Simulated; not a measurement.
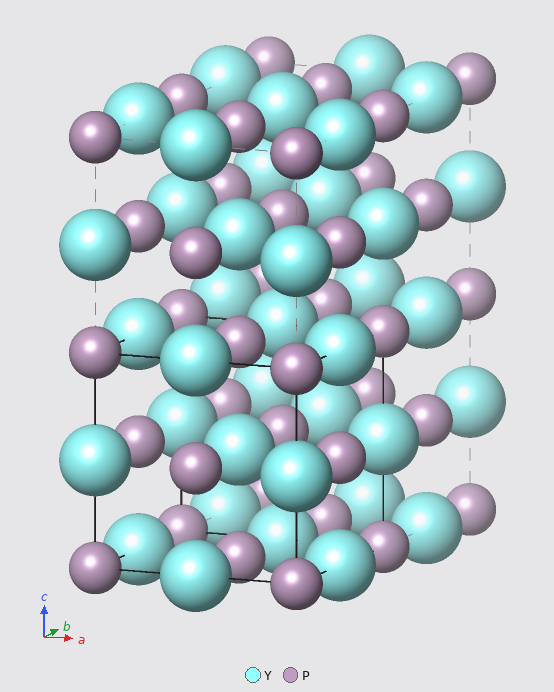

An orthographic spheres-only view of the structure, slightly off an axis. A 1×2×2 array of cells is drawn; the conventional unit cell has the solid edges.

- It has the composition YP.
- The structure has Fm-3m (No. 225) symmetry and a face-centred cubic lattice.
- Prototype: rock salt (NaCl type).
- Counting shared atoms by their share gives 4 Y, 4 P, or 8 atoms.
- Y bonds to six P in an octahedral arrangement. P bonds to six Y in an octahedral arrangement.

The initial geometry was a structure as deposited in the Crystallography Open Database. The cell was then strained or its atoms displaced on purpose. It was run through an electronic-structure code as a DFT input.

At this level of theory the cell isn't at rest (compressed, at 5 GPa), so its distances can differ from those at equilibrium, the more so the softer the solid.

Cost: the run behind this (2 atoms in its input) took 5.5 s (wall time) on one thread of Arm Neoverse V1, with a peak memory of 0.44 GiB. The host was shared, and the program was a development build.
